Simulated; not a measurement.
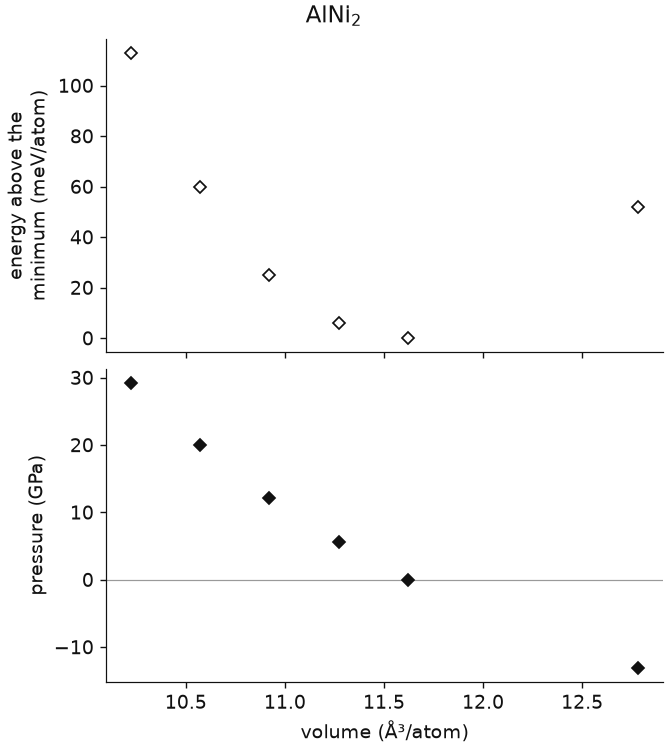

The picture above shows the energy above the minimum and pressure against volume for AlNi₂, space group P-3m1 (No. 164).

The given structure:
```
Al Ni
1.0
     4.02426    0.00000    0.00000
    -2.01213    3.48511    0.00000
     0.00000    0.00000    4.97081
Al Ni
2 4
Direct
  0.33333 0.66667 0.19316
  0.66667 0.33333 0.80684
  0.33333 0.66667 0.68907
  0.66667 0.33333 0.31093
  0.00000 0.00000 0.50000
  0.00000 0.00000 0.00000
```

How it was computed, with an electronic-structure code: third-order Birch-Murnaghan fit to density functional energies at scaled volumes of the given relaxed cell, shape and atoms relaxed at each volume (as far as symmetry leaves them free); energies count from the fitted minimum; plane waves with PAW datasets, Γ-centred k mesh. Level: PBE, no spin polarisation.

- wave cutoff: 420 eV
- k mesh: 12×12×8
- occupations: Gaussian
- smearing width: 0.1 eV

The points at volume 11.968 Å³/atom and 12.316 Å³/atom are left out of the plot. What values does the calculation give there?

```csv
volume (Å³/atom),energy above the minimum (meV/atom),pressure (GPa)
11.968,5.3,-4.72
12.316,20.1,-8.72
```

Limits of the calculation: no spin polarisation, a magnetic state may lie lower.

Wall-clock times with 6 atoms in the input, where recorded: PBE fixed-volume relaxation (7 runs), 60 to 79 s each; PBE cell relaxation, 2.1 min. They ran on one thread of AMD EPYC 7R43 (Zen 3). Each time covers all that its run computed. The hosts were shared with other jobs. The program was a development build.
